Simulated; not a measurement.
# MgTl: geometry relaxation

MgTl (Pm-3m, 2 atoms in the cell), computed with DFT r2SCAN, scalar-relativistic, plane waves, PAW, no spin polarisation.

The structure derives from an entry of the Crystallography Open Database. It belongs to a series of runs on one base structure; here: relaxed at 15 GPa. Figures and captions count atoms from 1; the log counts them from 0 in places.

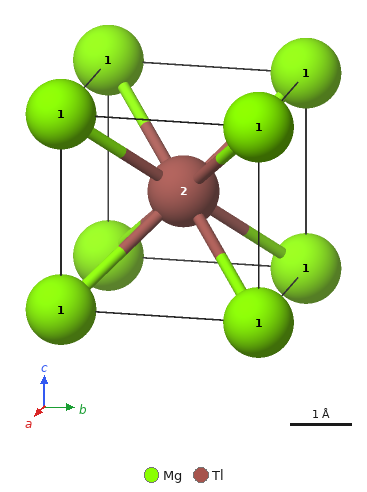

The input geometry (ball-and-stick view of the cell of the calculation, seen slightly off an axis; atoms are numbered from 1 in the order of the input). An atom can appear more than once, as a periodic image. Near neighbours in the periodic cell (some may lie outside the picture): Mg has 8 Tl at 2.92 Å; Tl has 8 Mg at 2.92 Å.

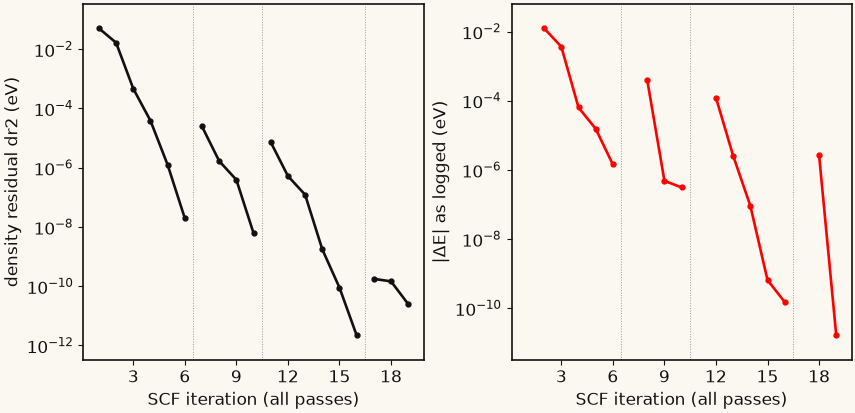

Convergence of the self-consistent field: density residual dr2 and size of the energy change against the SCF iteration. The dotted lines part the SCF passes of the relaxation: geometry steps, rejected trials and re-solves on a re-selected basis. The passes take 6, 4, 6 and 3 iterations.

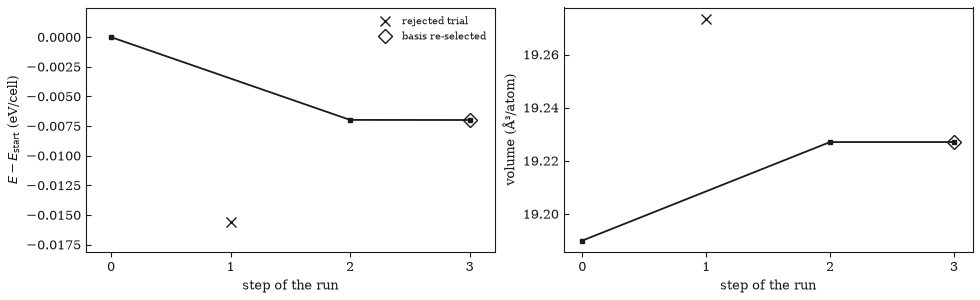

Progress of the relaxation, step by step (the first geometry is step 0 here and step 1 in the log). The atoms keep their places relative to the cell (all moves are under 0.005 Å). Cell: a = b = c 3.373 → 3.375 Å (+0.1 %). Volume +0.2 %. The space group stays Pm-3m (No. 221). The energy falls by 7.0 meV per cell of the calculation in 2 geometry steps. All forces vanish by symmetry, so only the cell relaxes. The pressure goes from 15.20 to 15.00 GPa. The line search rejected the trial step at point 1 (counted from 0) and went back. A last SCF at the same geometry on a re-selected plane-wave basis shifts the energy by next to nothing (0.0 meV per cell of the calculation).

The input and output of the run follow.

Input:
```yaml
crystal:
  lattice:
    - [3.3731419996, 0.0, 0.0]
    - [0.0, 3.3731419996, 0.0]
    - [0.0, 0.0, 3.3731419996]
  atoms:
    - { symbol: Mg, position: [0.0, 0.0, 0.0] }
    - { symbol: Tl, position: [0.5, 0.5, 0.5] }
basis:
  ecutwfc: 500
kpoints:
  mp_grid: { grid: [12, 12, 12] }
hamiltonian:
  xc: r2scan
scf:
  occupations: { method: gaussian, width: 0.1 }
output:
  forces: true
  stress: true
  eigenvalues: true
relax:
  adjacent_minimum: "off"
  f_tol: 0.008
  max_steps: 50
  cell: { stress_tol: 0.08, p_target: 15.0 }
```

Command:
```bash
dft run input.yaml --threads 1 --pin off --max-ram 2560MiB --backend cpu --events-out ev --progress --plain --runs-dir out
```

Log:
```
Engine: dft, aarch64-unknown-linux-gnu
Pseudopotentials: kind: paw
Pseudopotential: Mg, paw, valence charge 10, recommended cutoff 500 eV (meta_gga), Mg.paw
Pseudopotential: Tl, paw, valence charge 13, recommended cutoff 500 eV (meta_gga), Tl.paw
Functional definition: r2SCAN
  parameter k0 = 0.174
  parameter k1 = 0.065
  parameter a1 = 4.9479
  exchange = r2scan_x(k0 = k0, k1 = k1, a1 = a1)
  correlation = r2scan_c
Crystal: 2 atoms, lattice volume = 38.380 Å³
Basis set: ecut = 500 eV, 949 PW (Γ), exchange–correlation on 100×100×100 points (64 copies of the dense FFT grid, shifted against one another)
Bands: 16, of which v1, the nominal top of the filled ones, is band 12 counted from 1 (11 counted from 0)
Symmetry: 48 space group operations
Space group: Pm-3m (ITA 221), of the structure as read, at distance tolerance 3.4e-5 Å
k-points: 84 of 1728
Non-local potential: Mg, projectors of the file, l = 0: 3, l = 1: 2, l = 2: 1
Non-local potential: Tl, projectors of the file, l = 0: 2, l = 1: 2, l = 2: 2, l = 3: 1
PAW form: soft (Blöchl's): semilocal exchange-correlation on the pseudo side does not see the compensation charge
PAW frozen core: Mg, regenerated for the run's functional (the file was generated under x = pbe(κ = 0.804, μ = 0.2195149727645171), c = pbe(β = 0.06672455060314922))
PAW frozen core: Tl, regenerated for the run's functional (the file was generated under x = pbe(κ = 0.804, μ = 0.2195149727645171), c = pbe(β = 0.06672455060314922))
PAW one-centre angular grid: Mg, 302 points (default); XC on 224 Gauss nodes
PAW one-centre angular grid: Tl, 590 points (default); XC on 160 Gauss nodes
Initial density: superposition of atomic densities (neutral atoms: chi_scale 0, normalization atom), corrected by the library's trained network
Initial wavefunctions: pseudopotential atomic-orbital guess
Functional: x = r2scan, c = r2scan; τ floored in thin density (d = 2e-4 eV/Å³)
SCF iter   1: F=—  HF=-13384.679750 eV  |F-HF|=—  |Δ(HF+E_count)|=         —  Δρ=1.12e-2  dr2=5.08e-2  dr2_τ=1.72e-2  ethr=1.77e-3  ⟨swp⟩=5.2  Hψ=6991  notcnv=0
preconditioner: auto → none  [metal: Δε(μ)=0.053 eV  Ē_g=15.932 eV  σ=0.100 eV  W_gap=0.28  n_scr=6 (ndim 8)  ℏωp=23.2 eV  f_vac=0.000  D(μ)=0.76/eV (n_scr^D=6)  sad-step TF]
SCF iter   2: F=—  HF=-13384.692110 eV  |F-HF|=—  |Δ(HF+E_count)|=   1.24e-2  Δρ=5.16e-3  dr2=1.66e-2  dr2_τ=5.27e-4  ethr=2.21e-4  ⟨swp⟩=2.8  Hψ=3298  notcnv=0  defer=34
SCF iter   3: F=—  HF=-13384.688480 eV  |F-HF|=—  |Δ(HF+E_count)|=   3.63e-3  Δρ=1.34e-3  dr2=4.66e-4  dr2_τ=4.79e-5  ethr=7.23e-5  ⟨swp⟩=2.0  Hψ=2259  notcnv=0  defer=34
SCF iter   4: F=—  HF=-13384.688416 eV  |F-HF|=—  |Δ(HF+E_count)|=   6.37e-5  Δρ=2.43e-4  dr2=3.87e-5  dr2_τ=7.49e-6  ethr=2.03e-6  ⟨swp⟩=2.1  Hψ=2460  notcnv=0  defer=34
SCF iter   5: F=—  HF=-13384.688431 eV  |F-HF|=—  |Δ(HF+E_count)|=   1.54e-5  Δρ=5.58e-5  dr2=1.25e-6  dr2_τ=5.56e-8  ethr=1.68e-7  ⟨swp⟩=2.0  Hψ=1922  notcnv=0  defer=34
SCF iter   6: F=-13384.688433 eV  HF=-13384.688433 eV  |F-HF|=5.59e-9  |Δ(HF+E_count)|=   1.43e-6  Δρ=6.97e-6  dr2=1.97e-8  dr2_τ=1.72e-9  ethr=4.35e-10  ⟨swp⟩=7.4  Hψ=6484  notcnv=0
SCF 1 converged in 6 iterations: F = -13384.688433 eV  dr2 = 1.97e-8
  greatest PAW one-centre occupation: 1.000 electrons in one spin orbital (limit 2), on the Mg atom at site 0 (counted from 0), in its partial waves of l = 0
relax step   1: F+E_penalty+E_count = -13384.68843277 eV  Δ(F+E_penalty+E_count) = +0.000e0 eV  max|allowed force component| = 2.485e-29 eV/Å  Δτ_max = 0.0000 Å  P = +15.201 GPa  Ω = 38.380 Å³  (6 SCF iters, dr2 threshold 1.00e-7 eV, accepted)
Crystal: 2 atoms, lattice volume = 38.547 Å³
Initial density: handed on by an earlier stage of this run
Initial wavefunctions: those handed on with the density
iter 1 solved again at ethr=1.77e-7 eV; its pass at ethr=3.10e-3 eV (dr2=4.08e-5 eV) is discarded
SCF iter   1: F=—  HF=-13384.703638 eV  |F-HF|=—  |Δ(HF+E_count)|=         —  Δρ=2.11e-4  dr2=2.47e-5  dr2_τ=1.59e-4  ethr=1.77e-7  ⟨swp⟩=2.0  Hψ=7866  notcnv=0
preconditioner: auto → none  [metal: Δε(μ)=0.057 eV  Ē_g=15.664 eV  σ=0.100 eV  W_gap=0.30  n_scr=6 (ndim 8)  ℏωp=23.2 eV  f_vac=0.000  D(μ)=0.78/eV (n_scr^D=6)]
SCF iter   2: F=—  HF=-13384.704031 eV  |F-HF|=—  |Δ(HF+E_count)|=   3.94e-4  Δρ=1.03e-4  dr2=1.68e-6  dr2_τ=8.43e-7  ethr=1.07e-7  ⟨swp⟩=2.5  Hψ=2159  notcnv=0
SCF iter   3: F=—  HF=-13384.704032 eV  |F-HF|=—  |Δ(HF+E_count)|=   4.83e-7  Δρ=4.94e-5  dr2=3.91e-7  dr2_τ=2.37e-8  ethr=7.29e-9  ⟨swp⟩=2.3  Hψ=1942  notcnv=0
SCF iter   4: F=-13384.704032 eV  HF=-13384.704032 eV  |F-HF|=1.34e-9  |Δ(HF+E_count)|=   3.09e-7  Δρ=3.73e-6  dr2=6.17e-9  dr2_τ=3.80e-10  ethr=4.38e-10  ⟨swp⟩=5.8  Hψ=6219  notcnv=0
SCF 2 converged in 4 iterations: F = -13384.704032 eV  dr2 = 6.17e-9
relax step   2: F+E_penalty+E_count = -13384.70403198 eV  Δ(F+E_penalty+E_count) = -1.560e-2 eV  max|allowed force component| = 2.097e-29 eV/Å  Δτ_max = 0.0000 Å  P = +14.750 GPa  Ω = 38.547 Å³  energy of the carried Pulay correction = -1.996e-5 eV  (4 SCF iters, dr2 threshold 1.01e-7 eV, rejected (line search))
Crystal: 2 atoms, lattice volume = 38.454 Å³
iter 1 solved again at ethr=5.29e-8 eV; its pass at ethr=3.10e-3 eV (dr2=1.22e-5 eV) is discarded
SCF iter   1: F=—  HF=-13384.695289 eV  |F-HF|=—  |Δ(HF+E_count)|=         —  Δρ=1.14e-4  dr2=7.29e-6  dr2_τ=4.91e-5  ethr=5.29e-8  ⟨swp⟩=2.0  Hψ=7864  notcnv=0
preconditioner: auto → none  [metal: Δε(μ)=0.056 eV  Ē_g=15.678 eV  σ=0.100 eV  W_gap=0.29  n_scr=6 (ndim 8)  ℏωp=23.2 eV  f_vac=0.000  D(μ)=0.79/eV (n_scr^D=6)]
SCF iter   2: F=—  HF=-13384.695411 eV  |F-HF|=—  |Δ(HF+E_count)|=   1.22e-4  Δρ=5.79e-5  dr2=5.24e-7  dr2_τ=2.41e-7  ethr=3.17e-8  ⟨swp⟩=2.9  Hψ=2296  notcnv=0
SCF iter   3: F=—  HF=-13384.695414 eV  |F-HF|=—  |Δ(HF+E_count)|=   2.56e-6  Δρ=2.78e-5  dr2=1.23e-7  dr2_τ=7.62e-9  ethr=2.28e-9  ⟨swp⟩=2.2  Hψ=1968  notcnv=0
SCF iter   4: F=—  HF=-13384.695414 eV  |F-HF|=—  |Δ(HF+E_count)|=   9.14e-8  Δρ=1.98e-6  dr2=1.76e-9  dr2_τ=1.34e-10  ethr=5.35e-10  ⟨swp⟩=2.0  Hψ=1570  notcnv=0
SCF iter   5: F=—  HF=-13384.695414 eV  |F-HF|=—  |Δ(HF+E_count)|=  6.51e-10  Δρ=5.53e-7  dr2=8.98e-11  dr2_τ=6.40e-12  ethr=7.67e-12  ⟨swp⟩=2.7  Hψ=2214  notcnv=0
SCF iter   6: F=-13384.695414 eV  HF=-13384.695414 eV  |F-HF|=7.28e-12  |Δ(HF+E_count)|=  1.51e-10  Δρ=1.02e-7  dr2=2.20e-12  dr2_τ=9.23e-14  ethr=1.00e-12  ⟨swp⟩=4.0  Hψ=4191  notcnv=0
SCF 3 converged in 6 iterations: F = -13384.695414 eV  dr2 = 2.20e-12
relax step   3: F+E_penalty+E_count = -13384.69541412 eV  Δ(F+E_penalty+E_count) = -6.981e-3 eV  max|allowed force component| = 2.607e-28 eV/Å  Δτ_max = 0.0000 Å  P = +14.999 GPa  Ω = 38.454 Å³  energy of the carried Pulay correction = -8.869e-6 eV  (6 SCF iters, accepted)
Initial wavefunctions: pseudopotential atomic-orbital guess (no wavefunctions were taken with the density)
iter 1 solved again at ethr=4.71e-8 eV; its pass at ethr=3.10e-3 eV (dr2=1.08e-5 eV) is discarded
SCF iter   1: F=—  HF=-13384.695420 eV  |F-HF|=—  |Δ(HF+E_count)|=         —  Δρ=1.25e-6  dr2=1.77e-10  dr2_τ=6.50e-10  ethr=4.71e-8  ⟨swp⟩=3.0  Hψ=10801  notcnv=0
eigensolver tolerance schedule: the retry pair's looser diagonalisation over-reported the residual by 61127.89 of it (diagonalisation noise at 13.05 of the residual, at the tolerance the schedule requests for it); recorded, not acted on — ethr = c·dr2/N_el stays at c = 1.0e-1
preconditioner: auto → none  [metal: Δε(μ)=0.055 eV  Ē_g=15.678 eV  σ=0.100 eV  W_gap=0.29  n_scr=6 (ndim 8)  ℏωp=23.2 eV  f_vac=0.000  D(μ)=0.79/eV (n_scr^D=6)]
SCF iter   2: F=—  HF=-13384.695423 eV  |F-HF|=—  |Δ(HF+E_count)|=   2.69e-6  Δρ=8.07e-7  dr2=1.46e-10  dr2_τ=7.24e-11  ethr=1.00e-12  ⟨swp⟩=3.1  Hψ=2866  notcnv=0
SCF iter   3: F=-13384.695423 eV  HF=-13384.695423 eV  |F-HF|=3.27e-11  |Δ(HF+E_count)|=  1.64e-11  Δρ=4.57e-7  dr2=2.50e-11  dr2_τ=5.48e-12  ethr=1.00e-12  ⟨swp⟩=3.2  Hψ=5255  notcnv=0
SCF 4 converged in 3 iterations: F = -13384.695423 eV  dr2 = 2.50e-11
relax step   4: F+E_penalty+E_count = -13384.69542290 eV  Δ(F+E_penalty+E_count) = -8.787e-6 eV  max|allowed force component| = 2.227e-28 eV/Å  Δτ_max = 0.0000 Å  P = +14.999 GPa  Ω = 38.454 Å³  stress off target by 8.61e-4 GPa  SCF on the basis re-selected at this cell (its energy is not comparable with the rows above)  (3 SCF iters)
basis re-selected at this cell: Δ(F+E_penalty+E_count) = -8.787e-6 eV, ΔP = -0.000 GPa vs the last step (what re-selecting the basis moved, of the pressure what is left beyond the Pulay correction that the steps carried, after the strain that the cell walked since its last selection, with what the two solves' SCF thresholds leave and, on support functions, any second-order correction that the steps lacked; it is no measure of the basis error at this ecutwfc). This SCF's stress stands 8.61e-4 GPa from its target on what of the cell is left free (relax.cell.stress_tol is 8.00e-2 GPa) and its largest allowed force component is 2.23e-28 eV/Å (relax.f_tol is 8.00e-3 eV/Å): within both
SCF converged after 3 iterations
Free energy (F): -13384.695423 eV
Harris-Foulkes:  -13384.695423 eV  (|F-HF|=3.27e-11)
Internal energy: -13384.691485 eV  (E = F + TS)
E sigma→0 (E₀):  -13384.693454 eV
Entropy (-TS):   -0.003938 eV (-1.969 meV/atom)
Fermi energy:    12.597599 eV
--- Per-component energies (eV) ---
  E_band       = -291.688365
  E_kinetic    = 415.275439
  E_local      = -2197.449492  (includes V_loc(G=0)·N_el)
  E_nonlocal   = 412.301462
  E_hartree    = 793.767524
  E_xc         = -247.929590
  E_vxc        = -200.186702  (∫ρ·V_xc dr)
  E_paw        = -10488.876396  (= ΣΔE_a)
  E_vpaw       = -324.344366  (= ΣTr[D̂ρ^β])
  E_aug_tail   = 0.000017  (compensation charges beyond the density's cutoff)
  E_vtau       = 15.180308  (kinetic-family band-sum trace: ∫τ·v_τ [+ j·A + Jᵃ·Aᵃ] dr)
  E_ewald      = -2072.794002
  E_core_change = 1.013553  (= ΣΔE_core)
  E_smearing   = -0.003938  (= −TS)
  E_closure    = 0.000000  (closes the sum)
  Σ components = -13384.695423   (vs F -13384.695423, Δ=0.00e0)
--- Forces (eV/Å), atoms counted from 1 ---
  atom   1  Mg     0.00000000    -0.00000000     0.00000000
  atom   2  Tl    -0.00000000    -0.00000000     0.00000000
  max |Σ_I F_I| component: 4.30e-28 eV/Å
--- Stress (GPa, compression-positive) ---
       14.999139      -0.000000       0.000000
        0.000000      14.999139       0.000000
        0.000000       0.000000      14.999139
  P = ⅓ Tr σ = 14.9991 GPa (149.991 kbar)
--- Band table (eV; the first three rows and the last of 84) ---
  k-point 0: bands = ["-67.2196", "-32.3191", "-32.3191", "-32.3191", "-0.5841", "-0.5841", "0.1012", "0.1012", "0.1012", "0.6614", "15.2891", "15.2891", "15.2891", "18.3687", "18.3687", "18.7422"]
  k-point 1: bands = ["-67.2196", "-32.3198", "-32.3191", "-32.3191", "-0.5790", "-0.5507", "0.0838", "0.0838", "0.1031", "0.7666", "14.0961", "15.4078", "15.4078", "18.3877", "18.6412", "19.8650"]
  k-point 2: bands = ["-67.2195", "-32.3217", "-32.3189", "-32.3189", "-0.5650", "-0.4681", "0.0367", "0.0367", "0.1083", "1.0927", "12.1602", "15.7536", "15.7536", "18.4428", "18.8695", "22.1769"]
  k-point 83: bands = ["-67.2183", "-32.3274", "-32.3274", "-32.3274", "-0.5106", "-0.5106", "-0.5106", "0.4571", "0.4571", "9.3933", "11.5974", "11.5974", "11.5974", "15.0361", "15.0361", "15.0361"]
--- Relaxed structure (3 steps of the walk, 2 accepted, 1 SCFs on fresh bases) ---
  F+E_penalty+E_count = -13384.69542290 eV   max|allowed force component| = 2.227e-28 eV/Å   (the final SCF, on the basis selected at the relaxed cell)
  cell:  # Å, volume = 38.4541 Å³
    - [3.375313532016427, 0.0, 0.0]
    - [0.0, 3.375313532016427, 0.0]
    - [0.0, 0.0, 3.375313532016427]
  atoms:
    - { symbol: Mg, position: [-1.5145821467907555e-47, 1.622766585847238e-48, 1.0818443905648253e-48] }
    - { symbol: Tl, position: [0.5000000000000001, 0.5000000000000001, 0.5000000000000001] }
```

Trajectory as extended XYZ (Å, eV, eV/Å), 4 frames, from step=1 to step=4:
```
2
Lattice="3.3731 0.0000 0.0000 0.0000 3.3731 0.0000 0.0000 0.0000 3.3731" Properties=species:S:1:pos:R:3:forces:R:3 step=1 energy=-13384.68843 pressure_GPa=15.20
Mg    0.0000    0.0000    0.0000    0.0000   0.0000   0.0000
Tl    1.6866    1.6866    1.6866    0.0000   0.0000   0.0000
2
Lattice="3.3780 0.0000 0.0000 0.0000 3.3780 0.0000 0.0000 0.0000 3.3780" Properties=species:S:1:pos:R:3:forces:R:3 step=2 energy=-13384.70403 pressure_GPa=14.75 accepted=F
Mg    0.0000    0.0000    0.0000    0.0000   0.0000   0.0000
Tl    1.6890    1.6890    1.6890    0.0000   0.0000   0.0000
2
Lattice="3.3753 0.0000 0.0000 0.0000 3.3753 0.0000 0.0000 0.0000 3.3753" Properties=species:S:1:pos:R:3:forces:R:3 step=3 energy=-13384.69541 pressure_GPa=15.00
Mg    0.0000    0.0000    0.0000    0.0000   0.0000   0.0000
Tl    1.6877    1.6877    1.6877    0.0000   0.0000   0.0000
2
Lattice="3.3753 0.0000 0.0000 0.0000 3.3753 0.0000 0.0000 0.0000 3.3753" Properties=species:S:1:pos:R:3:forces:R:3 step=4 energy=-13384.69542 pressure_GPa=15.00
Mg    0.0000    0.0000    0.0000    0.0000   0.0000   0.0000
Tl    1.6877    1.6877    1.6877    0.0000   0.0000   0.0000
```

Summary:

| quantity | value |
| --- | --- |
| outcome | converged |
| space group (tolerance 0.01 Å) | Pm-3m (221) |
| electrons treated | 23 |
| free energy | −13384.6954 eV |
| Fermi energy | 12.598 eV |
| gap on the k-point mesh | none (metallic) |
| pressure | 15.00 GPa |
| final volume | 38.45 Å³ |
| largest force (length of the vector) at the end | under 0.001 eV/Å |
| final cell | a = 3.375 Å, b = 3.375 Å, c = 3.375 Å, α = 90.00°, β = 90.00°, γ = 90.00° |
| hardware | 1 thread of Arm Neoverse V2, 24 GiB of memory available, shared host |
| wall time | 24 s |
| peak memory | 0.41 GiB |

Notes:

Spin–orbit coupling is left out, which matters for Tl. The cell was relaxed to the target pressure of the input; what is minimised is then the enthalpy E + pV.
